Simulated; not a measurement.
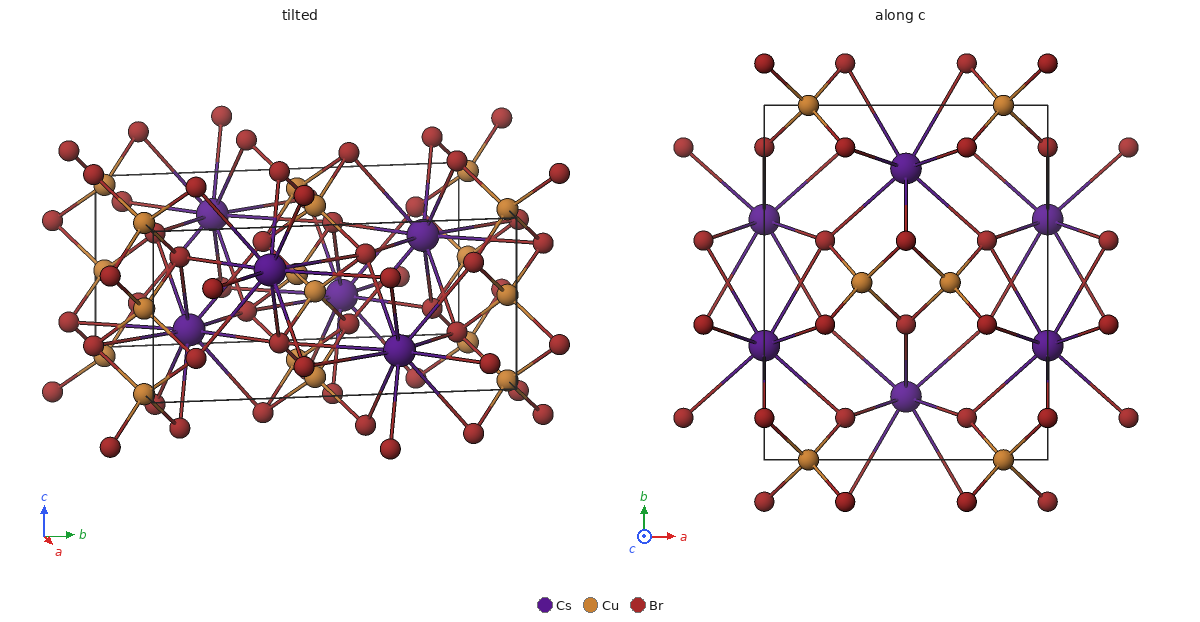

Structure drawing (ball-and-stick), viewed slightly off an axis and along the c axis. The outline marks the conventional unit cell. Some neighbours outside the box are added. Cell: a = 9.89 Å, b = 12.37 Å, c = 5.82 Å, α = 90.00°, β = 90.00°, γ = 90.00°.

The geometry is that of a structure as deposited in the Crystallography Open Database, scaled to 100.4 % of the listed volume, without relaxation. The program was used for an electronic-structure calculation on it.

Question: What is this?

Answer: The stoichiometry is CsCu2Br3. The atoms follow space group Cmcm (No. 63); the Bravais lattice is base-centred orthorhombic. Content of the cell: 4 Cs, 8 Cu, 12 Br (Z = 4). Cs is linked to ten Br at about 3.7 to 4.2 Å. Each Cu atom is coordinated by four Br in a tetrahedral arrangement at about 2.4 to 2.6 Å. Br takes two kinds of site: 4c with four Cu and two Cs (about 2.6 Å to Cu, 3.9 Å to Cs); 8g with four Cs and two Cu (about 3.7 to 4.2 Å to Cs, 2.4 Å to Cu). With all bonds counted the structure is a three-dimensional framework. Leaving out the bonds to Cs, what remains is Cu2Br3 chains along [001].

Setup: DFT, PAW plane waves, r2SCAN; 500 eV cutoff, k-points about 0.20 Å⁻¹ apart, Gaussian smearing of 0.029 eV, no spin polarisation.

Question: What does the calculation say: metal or gapped?

Answer: A semiconductor at this level, with a gap of 2.02 eV on the k-mesh.

Question: How are the electrons shared out in a Bader analysis?

Answer: Cs +0.86 e; Cu +0.51 e; Br -0.64 to -0.59 e.

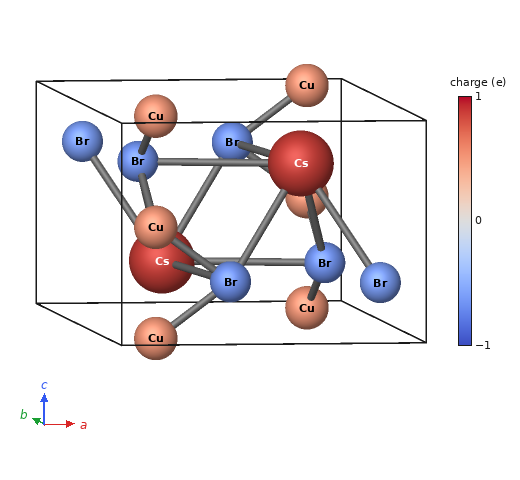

The atoms coloured by those charges. The run's cell of 12 atoms is drawn, so axes and origin can differ from the first picture.

Question: Has the structure come to rest?

Answer: No. The largest force is 0.17 eV/Å, on Br. The pressure is -0.5 GPa, so the cell would contract.

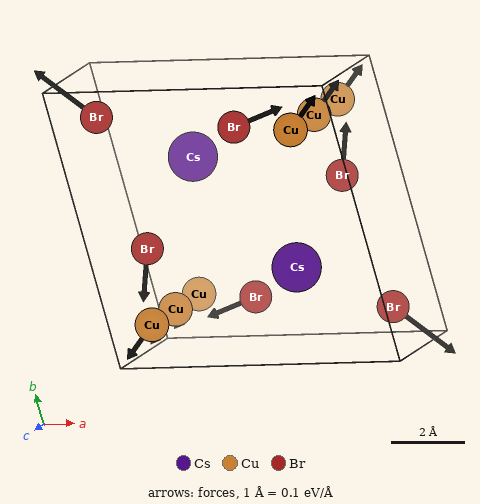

The forces as arrows. The run's cell of 12 atoms is drawn, so axes and origin can differ from the first picture.

The run behind this (12 atoms in its input) took 3.1 min (wall time) on one thread of Intel Xeon 6975P-C (Granite Rapids), with a peak memory of 2.2 GiB. The command was `dft run input.yaml --threads 1 --pin off --max-ram 2560MiB --backend cpu --events-out ev --progress --plain --runs-dir out`. The host was shared, so the time is rough. The program was a development build.
